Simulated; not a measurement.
Ti4O3

The calculation's input:

```
crystal:
  lattice:
    - [-2.4365179758, 2.128896403, 4.2612882009]
    - [1.8212748302, -2.128896403, 3.9419537405]
    - [2.4365179758, 2.128896403, -4.2612882009]
  atoms:
    - { symbol: Ti, position: [0.0, 0.5, 0.5] }
    - { symbol: Ti, position: [0.2706188945, 0.2706188945, 0.0] }
    - { symbol: Ti, position: [0.5, 0.0, 0.5] }
    - { symbol: Ti, position: [0.7293811055, 0.7293811055, 0.0] }
    - { symbol: O, position: [0.75, 0.25, 0.5] }
    - { symbol: O, position: [0.0, 0.0, 0.0] }
    - { symbol: O, position: [0.25, 0.75, 0.5] }
basis:
  ecutwfc: 500
kpoints:
  mp_grid: { grid: [14, 14, 14] }
hamiltonian:
  xc: r2scan
scf:
  occupations: { method: gaussian, width: 0.15 }
output:
  forces: true
  stress: true
  eigenvalues: true
  write_density: true
  write_potential: true
  elf: true
  volumetric_format: npy
```

Command:

```sh
dft run input.yaml --threads 2 --pin off --max-ram 5120MiB --backend cpu --events-out ev --progress --plain --runs-dir out
```

Below, planes, directions and counts refer to the conventional cell (a = 8.68 Å, b = 4.26 Å, c = 4.27 Å, α = 90.00°, β = 110.51°, γ = 90.00°).

Space group C2/m; a structure from a database of computed crystals, not necessarily the ambient phase; changed on purpose from its base cell (strain -0.1500 x Voigt [0, 0, 0, 0, 1, 0], atoms carried along); not relaxed (largest force 0.4 eV/Å); computed without spin polarisation.

These are results of an electronic-structure code, DFT r2SCAN, scalar-relativistic, plane waves, PAW, not measurements.

In a PAW calculation such maps are meaningful between the atoms, not at the nuclei.

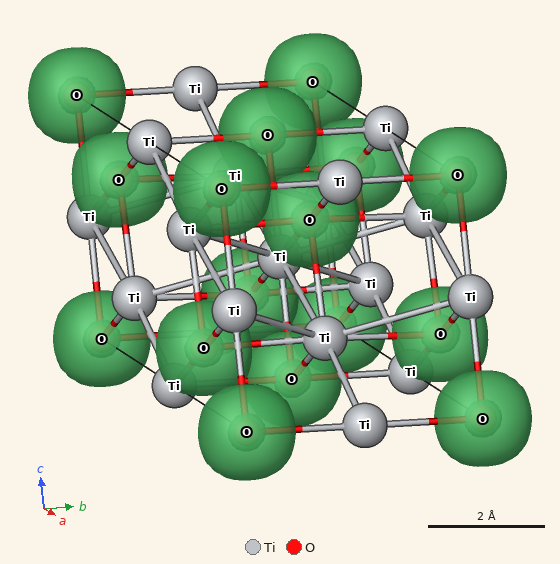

Figure 1. Isosurface of the ELF at 0.65 (green), seen slightly off an axis. Core shells and regions of very low density are left out. Sticks mark near contacts.

Describe the localisation domains.

Answer. At this value the surface marks out six regions wrapped around O (the valence shell of each), counted in one cell of 14 atoms. Any copies at cell faces, edges or corners count once. Profiles from the grid: Ti–O (2.06 Å): the ELF peaks at about 0.85 in the valence shell of O, 0.6 Å from its nucleus, and is about 0.10 at the midpoint: no localised pair shows between them. Ti–Ti (2.63 Å): the ELF is about 0.30 at the midpoint.

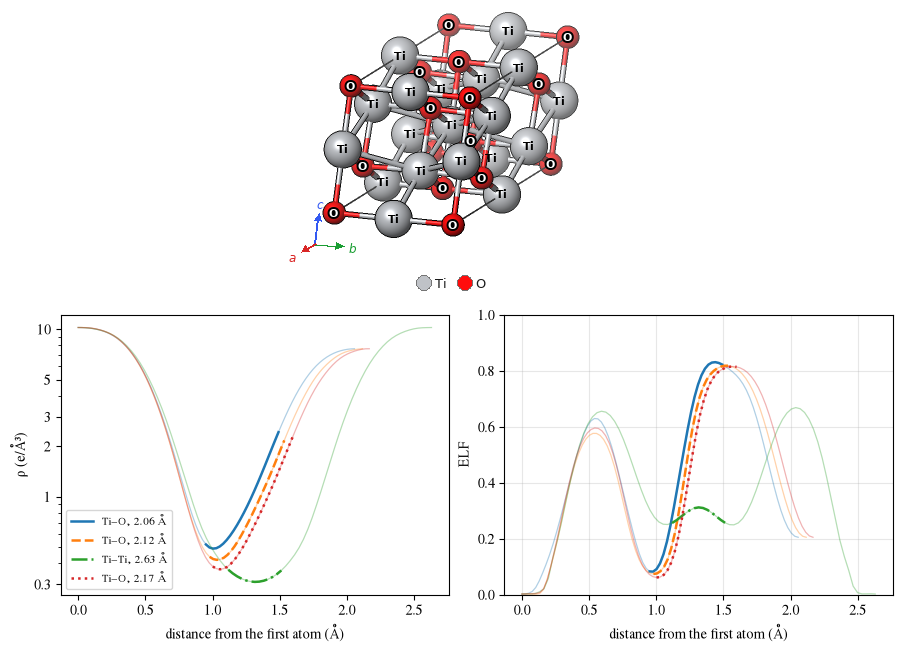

Figure 2. Valence pseudo-density and electron localisation function along straight lines between neighbouring atoms. Thin, pale parts lie inside the atomic spheres. The structure is drawn too.

What can be read from the curves?

Answer. Ti–O (2.06 Å): ρ at the midpoint is about 0.49 e/Å³; the ELF peaks at about 0.85 in the valence shell of O, 0.6 Å from its nucleus, and is about 0.10 at the midpoint; no localised pair shows between them.
Ti–O (2.12 Å): the density is about 0.42 e/Å³ at the midpoint; the ELF peaks at about 0.80 in the valence shell of O, 0.6 Å from its nucleus, and is about 0.10 at the midpoint (no localised pair shows between them).
Ti–Ti (2.63 Å): ρ at the midpoint is about 0.31 e/Å³; the ELF is about 0.30 at the midpoint.
Ti–O (2.17 Å): ρ at the midpoint is about 0.37 e/Å³; the ELF peaks at about 0.80 in the valence shell of O, 0.6 Å from its nucleus, and is about 0.10 at the midpoint (no localised pair shows between them).

Does the calculation give a band gap?

Answer. It has no gap at the Fermi level in this calculation; for some compounds with open d or f shells that is a failure of the functional, or of the magnetic order tried, and not a property.

The r2SCAN single point behind this (7 atoms in its input) needed 1.8 min on 2 threads of Intel Xeon 6975P-C (Granite Rapids), with a peak memory of 2.1 GiB. The host was shared, and the program was a development build.
